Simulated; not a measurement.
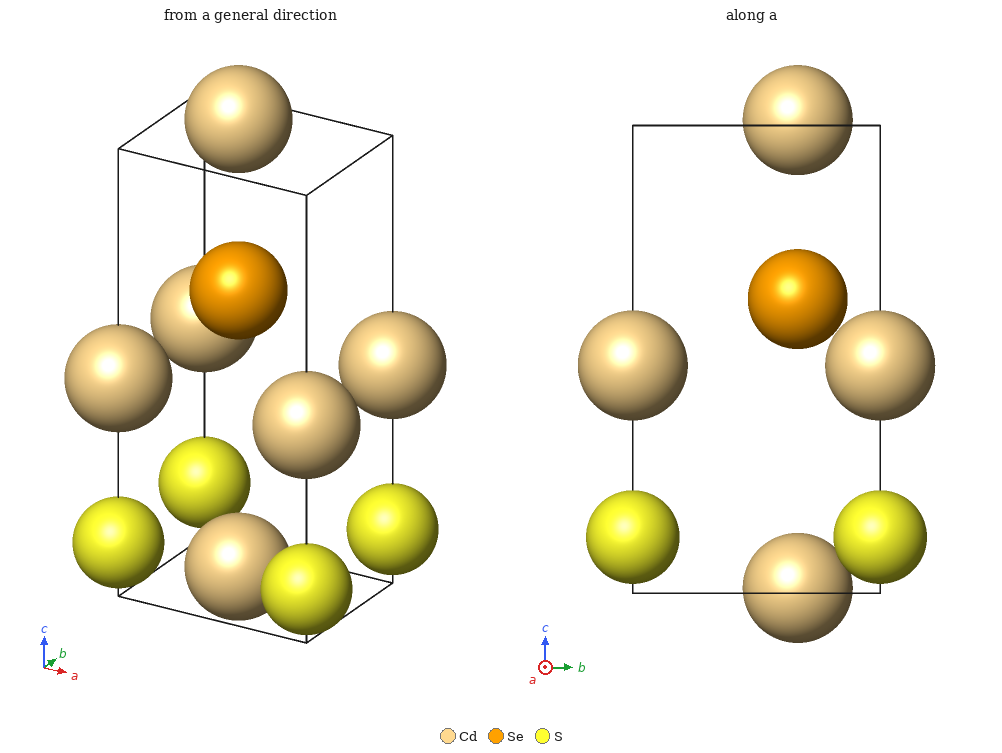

Drawn in the spheres-only manner and seen from a general direction and along the a axis. The wireframe shows the conventional unit cell.

Size of the cell: a = 4.058 Å, b = 4.058 Å, c = 6.646 Å, α = 90.00°, β = 90.00°, γ = 120.00°.

### What composition does the cell have?

Cd$_{2}$SeS. The cell holds 2 Cd, 1 Se, 1 S, counting shared atoms by their share.

### Give the space group.

P3m1 (No. 156), with Cd on 1a, Cd on 1b, Se on 1b and S on 1a.

It goes back to a structure listed in the Materials Project. Earlier steps of the study may have refined or changed the cell and positions. A calculation with the program used it as input.

At this level of theory the cell isn't at rest (compressed, at 10 GPa), so its distances can differ from those at equilibrium, the more so the softer the solid.

The run behind this (4 atoms in its input, 2 SCF iterations) took 53 s (wall time) on one thread of Intel Xeon Platinum 8488C (Sapphire Rapids), with a peak memory of 0.65 GiB. The host was shared with other jobs. The program was a development build.
